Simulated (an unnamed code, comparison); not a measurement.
System: TaSb₂ (monoclinic NbSb2 type), space group C2/m (No. 12).

Calculation (unnamed code): density functional and related methods for the ideal system with static nuclei, beside a published experiment.

method PBE+D3(BJ); wave cutoff 420 eV; k mesh 10x10x6.

The measurement: single-crystal X-ray diffraction; bulk crystal.

Predict the comparison of calculated and measured values of the lattice constant. The cases: a; b; c.

The mean deviation, computed less measured, is −0.01 Å and the mean absolute deviation 0.02 Å. The largest miss is that of c: 8.28 computed against 8.30 Å measured. The values, computed (measured): a 10.24 (10.23); b 3.63 (3.65); c 8.28 (8.30).

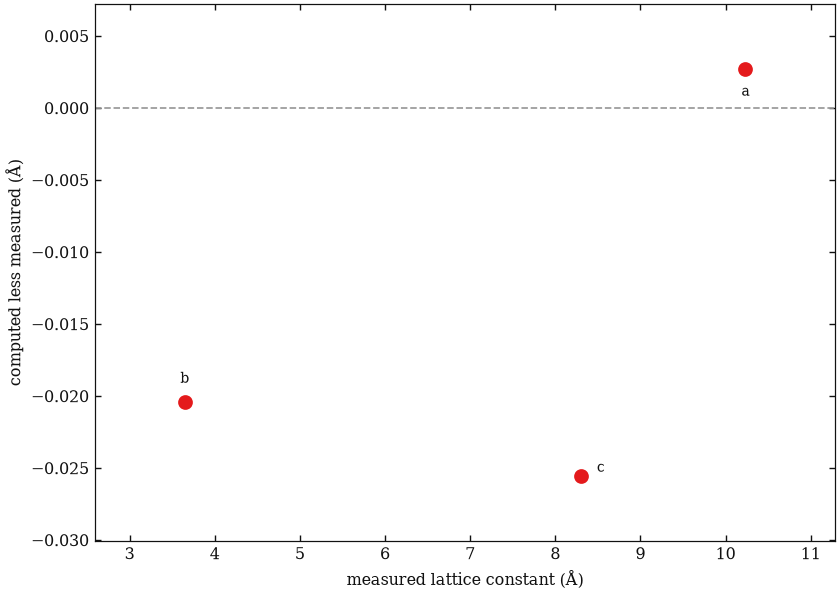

The deviations are plotted against the measured values.

Notes kept with the whole set of runs made for this paper; some concern runs or levels that aren't shown here:
- Cells, moduli and phonons were computed without spin-orbit coupling.

Run times: 6 of the runs behind this (unnamed code; inputs of 6 atoms) took 5 s to 3 min of wall time each (median 97 s), on 4 threads of Arm Neoverse V1 or Arm Neoverse V2. The hosts were shared, and the unnamed code was a development build.
